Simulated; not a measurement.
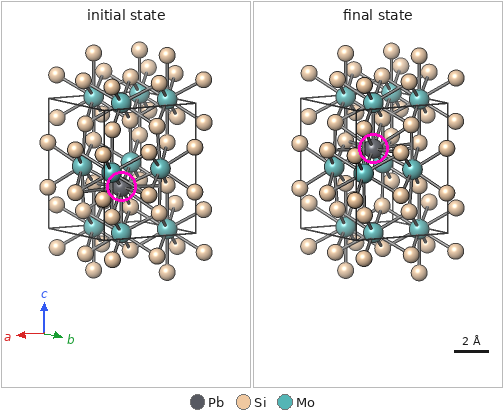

The two relaxed end points of a path for a defect cell of composition Si14Mo8Pb (23 atoms in the cell). The picture is a ball-and-stick view of the simulation cell (origin moved), seen from a free direction. The moving atom is ringed, with any periodic copies. Bonds to atoms that aren't drawn are left out.

The calculation used DFT PBE, scalar-relativistic, plane waves, PAW.

The input:
```yaml
crystal:
  lattice:
    - [6.4336947404, 0.0, 0.0]
    - [0.0, 6.4336947404, 0.0]
    - [0.0, 0.0, 7.8730199992]
  atoms:
    - { symbol: Pb, position: [0.0, 0.0, 0.3531058332] }
    - { symbol: Si, position: [0.5, 0.0, 0.3367880157] }
    - { symbol: Si, position: [0.0, 0.5, 0.3367880157] }
    - { symbol: Si, position: [0.2433577561, 0.2433577561, 0.8290781491] }
    - { symbol: Si, position: [0.5, 0.5, 0.3318019182] }
    - { symbol: Si, position: [0.7566422439, 0.2433577561, 0.8290781491] }
    - { symbol: Si, position: [0.2433577561, 0.7566422439, 0.8290781491] }
    - { symbol: Si, position: [0.7566422439, 0.7566422439, 0.8290781491] }
    - { symbol: Si, position: [0.5, 0.0, 0.666459113] }
    - { symbol: Si, position: [0.0, 0.5, 0.666459113] }
    - { symbol: Si, position: [0.2576228454, 0.2576228454, 0.1599859727] }
    - { symbol: Si, position: [0.5, 0.5, 0.6766103229] }
    - { symbol: Si, position: [0.7423771546, 0.2576228454, 0.1599859727] }
    - { symbol: Si, position: [0.2576228454, 0.7423771546, 0.1599859727] }
    - { symbol: Si, position: [0.7423771546, 0.7423771546, 0.1599859727] }
    - { symbol: Mo, position: [0.2661794248, 0.2661794248, 0.5032166093] }
    - { symbol: Mo, position: [0.7338205752, 0.2661794248, 0.5032166093] }
    - { symbol: Mo, position: [0.2661794248, 0.7338205752, 0.5032166093] }
    - { symbol: Mo, position: [0.5, 0.5, -0.0023947751] }
    - { symbol: Mo, position: [0.7338205752, 0.7338205752, 0.5032166093] }
    - { symbol: Mo, position: [0.0, 0.5, 0.0004860083] }
    - { symbol: Mo, position: [0.5, 0.0, 0.0004860083] }
    - { symbol: Mo, position: [0.0, 0.0, -0.0006133591] }
basis:
  ecutwfc: 420
  xc_grid: 2
kpoints:
  mp_grid: { grid: [4, 4, 3], shift: [0.5, 0.5, 0.0] }
hamiltonian:
  xc: pbe
scf:
  occupations: { method: gaussian, width: 0.1 }
output:
  forces: true
neb:
  images: 5
  f_tol: 0.05
  max_iterations: 70
  order_check: false
  final_atoms:
    - { symbol: Pb, position: [0.0, 0.0, 0.6468941827] }
    - { symbol: Si, position: [0.5, 0.0, 0.3335409012] }
    - { symbol: Si, position: [0.0, 0.5, 0.3335409012] }
    - { symbol: Si, position: [0.2576228531, 0.2576228531, 0.8400140423] }
    - { symbol: Si, position: [0.5, 0.5, 0.3233897227] }
    - { symbol: Si, position: [0.7423771469, 0.2576228531, 0.8400140423] }
    - { symbol: Si, position: [0.2576228531, 0.7423771469, 0.8400140423] }
    - { symbol: Si, position: [0.7423771469, 0.7423771469, 0.8400140423] }
    - { symbol: Si, position: [0.5, 0.0, 0.6632120162] }
    - { symbol: Si, position: [0.0, 0.5, 0.6632120162] }
    - { symbol: Si, position: [0.2433577818, 0.2433577818, 0.1709218564] }
    - { symbol: Si, position: [0.5, 0.5, 0.6681980134] }
    - { symbol: Si, position: [0.7566422182, 0.2433577818, 0.1709218564] }
    - { symbol: Si, position: [0.2433577818, 0.7566422182, 0.1709218564] }
    - { symbol: Si, position: [0.7566422182, 0.7566422182, 0.1709218564] }
    - { symbol: Mo, position: [0.2661794151, 0.2661794151, 0.4967833427] }
    - { symbol: Mo, position: [0.7338205849, 0.2661794151, 0.4967833427] }
    - { symbol: Mo, position: [0.2661794151, 0.7338205849, 0.4967833427] }
    - { symbol: Mo, position: [0.5, 0.5, 0.0023946673] }
    - { symbol: Mo, position: [0.7338205849, 0.7338205849, 0.4967833427] }
    - { symbol: Mo, position: [0.0, 0.5, -0.0004859524] }
    - { symbol: Mo, position: [0.5, 0.0, -0.0004859524] }
    - { symbol: Mo, position: [0.0, 0.0, 0.0006133793] }
```

Command:
```bash
dft run input.yaml --threads 4 --pin off --max-ram 10240MiB --backend cpu --events-out ev --progress --plain --runs-dir out
```

> Predict the minimum-energy path and its barrier.

The two ends have the same energy, and the highest point, image 3, lies 1.38 eV above the start. The Pb atom travels furthest, 2.31 Å from end to end, along +c, on a straight line. At the highest image its nearest neighbour (Mo) is 2.52 Å away, against 2.69 Å at the start, and the surrounding atoms stand up to 0.10 Å off the mean of their end positions. The band converged in 6 iterations. The largest component of the band force went from 2.3 to 0.0075 eV/Å. The climbing image converged on the top of the path. Its curvatures weren't checked.

Energies of the converged images:

```tsv
image	path (Å)	E (eV)
0	0.00	0.000
1	0.40	0.424
2	0.80	1.103
3	1.21	1.382
4	1.61	1.103
5	2.01	0.424
6	2.41	0.000
```

The geometry at the top of the path:

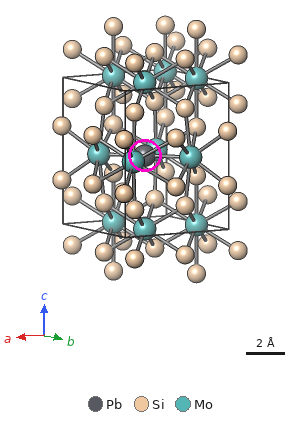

Limits of the set-up: the periodic images lie only 6.4 Å apart, so the values are limited by the cell's size.

Cost: 14 min on 4 threads of AMD EPYC 7R43 64-Core Processor (Zen 3) (shared host), peak memory 4 GiB.
